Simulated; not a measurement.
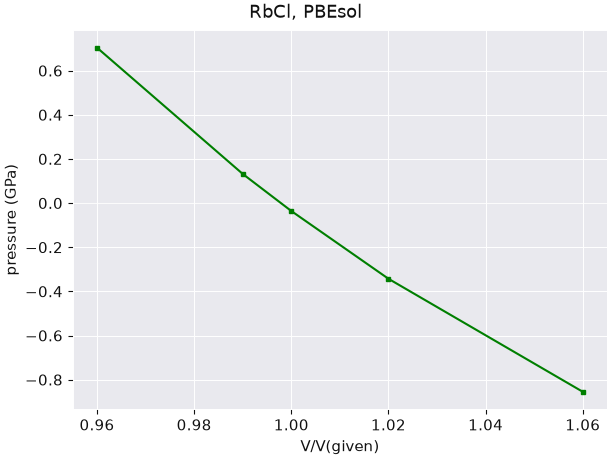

How it was computed, with an electronic-structure code: periodic Kohn-Sham DFT of a crystal at fixed atoms, scaled to the stated factor times the given cell; pressure positive in compression. Level: PBEsol.

| setting | value |
| --- | --- |
| method | frozen-core PAW |
| relativity | scalar |
| k mesh | 7×7×7 |
| occupations | Fermi–Dirac |
| smearing width | 0.02 eV |
| wave cutoff | 420 eV |
| PAW set | soft_2 |

Cell as given: a = 4.630 Å, b = 4.630 Å, c = 4.630 Å, α = 60.00°, β = 60.00°, γ = 60.00°; 2 atoms.

**Figure.** Pressure against V/V(given) for RbCl, space group Fm-3m (No. 225).

V(given) is 35.09 Å³/atom.

The pressure falls from 0.704 GPa at V/V(given) 0.96 to −0.855 GPa at 1.06, and changes sign near 1.00. The volume at zero pressure from a fit of the pressures is 35 Å³/atom. The bulk modulus from that fit is 16.6 GPa.

Note: PAW files made with PBE.

Input of one of the runs behind the figure:
```
crystal:
  lattice:
    - [0.0, 3.274, 3.274]
    - [3.274, 0.0, 3.274]
    - [3.274, 3.274, 0.0]
  atoms:
    - { symbol: Rb, position: [0.0, 0.0, 0.0] }
    - { symbol: Cl, position: [0.5, 0.5, 0.5] }
kpoints:
  mp_grid: { grid: [7, 7, 7] }
  band_path:
    path:
      - [0.0, 0.0, 0.0]
      - [0.5, 0.0, 0.5]
      - [0.625, 0.25, 0.625]
      - [0.375, 0.375, 0.75]
      - [0.0, 0.0, 0.0]
      - [0.5, 0.5, 0.5]
      - [0.5, 0.25, 0.75]
      - [0.5, 0.0, 0.5]
    npoints: 14
scf:
  occupations: { method: fermi_dirac, width: 0.02 }
hamiltonian:
  xc: pbesol
  pseudopotentials: { kind: paw }
output:
  forces: true
  stress: true
  eigenvalues: true
  efg: { contact_densities: true }
  populations: true
  bader: true
  dos: { projected: true, de: 0.2, e_range: [-14, 8] }
  write_density: true
  write_potential: true
  elf: true
  volumetric_format: npy
```

Command:
```bash
dft run input.yaml --threads 1 --pin off --max-ram 3072MiB --backend cpu --events-out ev --progress --plain --runs-dir out
```

Time and hardware: 5 timed runs behind this (inputs of 2 atoms) needed 1.4 to 10 s of wall time each (median 1.4 s), on one thread of Intel Xeon 6975P-C (Granite Rapids). The hosts were shared, so the times are rough. The program was a development build.
